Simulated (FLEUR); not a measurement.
## Zn: 7 runs along one coordinate

System: Zn (Im-3m, 1 atom in the cell).
Method: Kohn-Sham DFT of a periodic cell, PBE, all-electron, no spin polarisation (FLEUR MaX-R8.1 (later development tree)).

The 7 runs differ only in the geometry, by an even scaling of the cell at fixed fractional positions. The structure derives from a Materials Project entry.

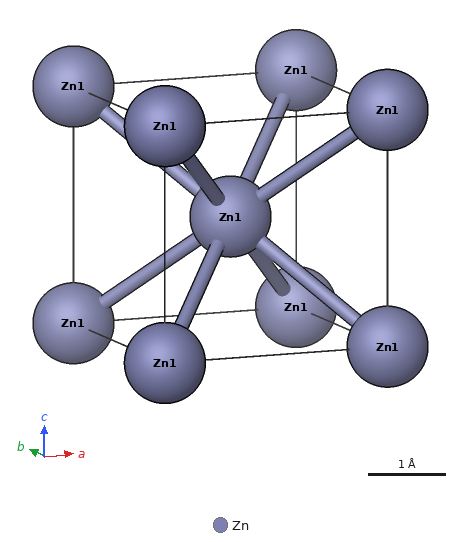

Figure 1. The structure of run 4 (ball-and-stick view of the cell 2 times as large as that of the calculation, set on its symmetry axes, seen slightly off an axis; atoms are numbered from 1 in the order of the input).

## Input of run 4
```
<?xml version="1.0" encoding="UTF-8" standalone="no"?>
<fleurInput fleurInputVersion="0.39">
   <comment>
      Zn                                                                                                  
   </comment>
   <calculationSetup>
      <cutoffs Kmax="4.21" Gmax="13.0" GmaxXC="13.0" numbands="0"/>
      <scfLoop itmax="60" minDistance="0.00001" maxIterBroyd="15" imix="Anderson" alpha="0.05" precondParam="0.0" spinf="2.0" sdNocoIR="T"/>
      <coreElectrons ctail="T" frcor="F" kcrel="0" coretail_lmax="0"/>
      <xcFunctional name="pbe" relativisticCorrections="F"/>
      <magnetism jspins="1"/>
      <soc l_soc="F" theta="0.0" phi="0.0" spav="F"/>
      <expertModes spex="0" secvar="F"/>
      <geometryOptimization l_f="T" forcealpha="1.0" forcemix="BFGS" epsdisp="0.0005" epsforce="0.0002"/>
      <ldaU l_linMix="F" mixParam="0.05" spinf="1.0"/>
   </calculationSetup>
   <cell>
      <bzIntegration valenceElectrons="20.0" mode="hist" fermiSmearingEnergy="0.00183747">
         <kPointListSelection listName="default-1"/>
         <!-- k-points included here -->
         <xi:include xmlns:xi="http://www.w3.org/2001/XInclude" href="kpts.xml"> </xi:include>
      </bzIntegration>
      <!-- symmetry operations included here -->
      <xi:include xmlns:xi="http://www.w3.org/2001/XInclude" href="sym.xml"> </xi:include>
      <bulkLattice scale="1.0">
         <bravaisMatrix>
            <row-1>   -2.9650502093640099     2.9650502093640099     2.9650502093640099</row-1>
            <row-2>    2.9650502093640099    -2.9650502093640099     2.9650502093640099</row-2>
            <row-3>    2.9650502093640099     2.9650502093640099    -2.9650502093640099</row-3>
         </bravaisMatrix>
      </bulkLattice>
   </cell>
   <atomSpecies>
      <species name="Zinc (Zn)" element="Zn" atomicNumber="30">
         <mtSphere radius="2.33" gridPoints="787" logIncrement="0.016"/>
         <atomicCutoffs lmax="10" lnonsphr="8"/>
         <electronConfig flipSpins="F">
            <coreConfig>(1s1/2) (2s1/2) (2p1/2) (2p3/2)</coreConfig>
            <valenceConfig>(3s1/2) (3p1/2) (3p3/2) (4s1/2) (3d3/2) (3d5/2)</valenceConfig>
         </electronConfig>
         <energyParameters s="4" p="4" d="3" f="4"/>
         <lo type="SCLO" l="0" n="3" eDeriv="0"/>
         <lo type="SCLO" l="1" n="3" eDeriv="0"/>
         <lo type="SCLO" l="1" n="3" eDeriv="1"/>
         <lo type="HELO" l="2" n="4" eDeriv="0"/>
         <lo type="HELO" l="2" n="4" eDeriv="1"/>
         <lo type="SCLO" l="3" n="4" eDeriv="2"/>
      </species>
   </atomSpecies>
   <atomGroups>
      <atomGroup species="Zinc (Zn)">
         <relPos label="                   1">.0000000000 .0000000000 .0000000000</relPos>
         <force calculate="T" relaxXYZ="TTT"/>
      </atomGroup>
   </atomGroups>
   <output dos="F" band="F" slice="F">
      <checks vchk="F" cdinf="F"/>
      <bandDOS minEnergy="-.5*Htr" maxEnergy="0.5*Htr" sigma="0.015" storeEVData="T"/>
      <vacuumDOS vacdos="F" integ="F" star="F" nstars="0" locx1="0.0" locy1="0.0" locx2="0.0" locy2="0.0" nstm="0" tworkf="0.0"/>
      <unfoldingBand unfoldBand="F" supercellX="1" supercellY="1" supercellZ="1"/>
      <plotting iplot="0" polar="F">
         <plot TwoD="T" vec1="  1.0  0.0  0.0" vec2="  0.0  1.0  0.0" vec3="  0.0  0.0  1.0" zero="  0.0  0.0  0.0" file="plot"/>
      </plotting>
      <chargeDensitySlicing numkpt="0" minEigenval="0.0" maxEigenval="0.0" nnne="0" pallst="F"/>
      <specialOutput eonly="F"/>
      <moessbauerParams electricFieldGradient="T" isomerShift="T" coreHyperfine="T" valenceHyperfine="T"/>
      <magneticCircularDichroism mcd="F" energyLo="-10.0" energyUp="0.0"/>
   </output>
  <!-- We include the file relax.xml here to enable relaxations (see documentation) -->
  <xi:include xmlns:xi="http://www.w3.org/2001/XInclude" href="relax.xml"> <xi:fallback/> </xi:include>
</fleurInput>
```

Command:
```bash
inpgen -f crystal.txt -profile fastHighL; fleur_MPI
```

Run 5 has the same physical settings and fractional positions; its lattice vectors (Å) are:
```
  -1.579428    1.579428    1.579428
   1.579428   -1.579428    1.579428
   1.579428    1.579428   -1.579428
```

## Results, with one run withheld

| run | volume per atom (Å³) | free energy per atom, from the lowest run given (meV) |
| --- | --- | --- |
| 1 | 14.524 | 9.55 |
| 2 | 14.833 | 3.56 |
| 3 | 15.142 | 0.50 |
| 4 | 15.451 | 0.00 |
| 5 | 15.760 | ? |
| 6 | 16.069 | 5.66 |
| 7 | 16.378 | 11.30 |

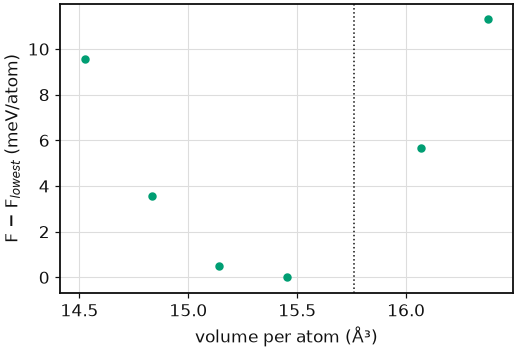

Figure 2. Free energy per atom of the runs given; the dotted line marks run 5.

Fit the runs given and predict run 5.

A cubic polynomial in V^(−2/3) (the Birch–Murnaghan form), fitted to the 6 runs given, misses them by at most 0.01 meV per atom. With x = V^(−2/3) − 0.16172 Å⁻², it reads F = −0.096234 − 67.427 x + 2.5165e+05 x² + 7.5053e+05 x³ (meV per atom). At run 5 it gives 1.81 meV per atom, and the run itself gives 1.78. The fit has its minimum at 15.357 Å³ per atom, where V d²F/dV² gives 61.2 GPa: the bulk modulus at this level, since symmetry fixes the shape and the positions.

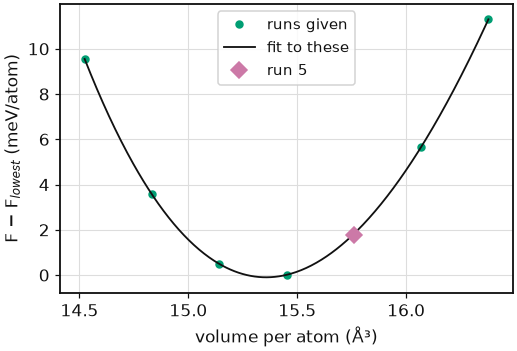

Figure 3. The fit and the withheld run.

## Output (run 5)
```
Welcome to FLEUR        (www.flapw.de)
      MaX-Release 8.1          (www.max-centre.eu)

 ========== k-point set info ==========
 Selected k-point list: default-1
 k-point list type: mesh
 12 x 12 x 12
 Number of k points: 72

 ------------Calculation Setup---------------------------
 Number of MPI-tasks      :            1
 Number of PE/node        :            1
 Number of OMP-threads    :            1
 Most efficient MPI parallelization for:
           1           2           3           4           6           8           9          12          18          24          36          72
 Additional eigenvalue parallelization possible
 Number of basis functions:          184
 Approximate size of matrices (H+S) per k-point:         0.001 GB
 --------------------------------------------------------

 Iteration:     1   Distance:       8.59601543 me/bohr^3

 Iteration:     2   Distance:       7.10164315 me/bohr^3

 Iteration:     3   Distance:       3.47645299 me/bohr^3

 Iteration:     4   Distance:       1.86576637 me/bohr^3

 Iteration:     5   Distance:       1.85621283 me/bohr^3

 Iteration:     6   Distance:       0.38807458 me/bohr^3

 Iteration:     7   Distance:       0.28533413 me/bohr^3

 Iteration:     8   Distance:       0.00786047 me/bohr^3

 Iteration:     9   Distance:       0.00969035 me/bohr^3

 Iteration:    10   Distance:       0.00069903 me/bohr^3

 Iteration:    11   Distance:       0.00030139 me/bohr^3

 Iteration:    12   Distance:       0.00004379 me/bohr^3

 Iteration:    13   Distance:       0.00000203 me/bohr^3

 ********************************************************************
 Run finished successfully
 Stop message:
   all done
 ********************************************************************
```

Wall times: PBE equation of state (6 runs), 9.6 to 11 s each; PBE single point, 21 s. They ran on one thread of Intel Xeon Platinum 8559C (Emerald Rapids). Each time covers all that its run computed. The hosts were shared with other jobs.
